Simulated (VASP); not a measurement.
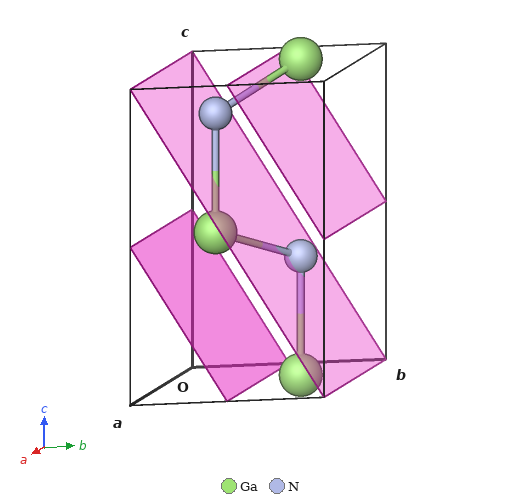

For GaN, the end point of a relaxation with VASP Kohn-Sham DFT of a periodic cell, rSCAN, VASP PAW PBE potentials, recommended in VASP: every member of one family of equally spaced planes, hx + ky + lz = a whole number, that cuts the unit cell is shaded (one member passes through the origin O, touching the cell only at an edge or corner). Symmetry computed with spglib at a tolerance of 0.002 Å; standard conventional cell.

a = 3.184 Å, b = 3.184 Å, c = 5.191 Å, α = 90.00°, β = 90.00°, γ = 120.00°.

What are the Miller indices?

(0 2 2), in four indices (0 2 −2 2); the opposite sign names the same planes. The member next to the origin meets the axes a never, b at 1/2, c at 1/2.

What is the spacing?

d = 1.218 Å.

Which atoms of the cell lie in these planes (within 0.03 Å)?

No atom.

Cost: the rSCAN cell relaxation behind this (4 atoms in its input) needed 8.1 min (wall time) on one MPI rank of AMD EPYC 9R45 (Zen 5). The command was `mpirun -np 1 vasp_std > vasp.out`. The host was shared, so the time is rough.
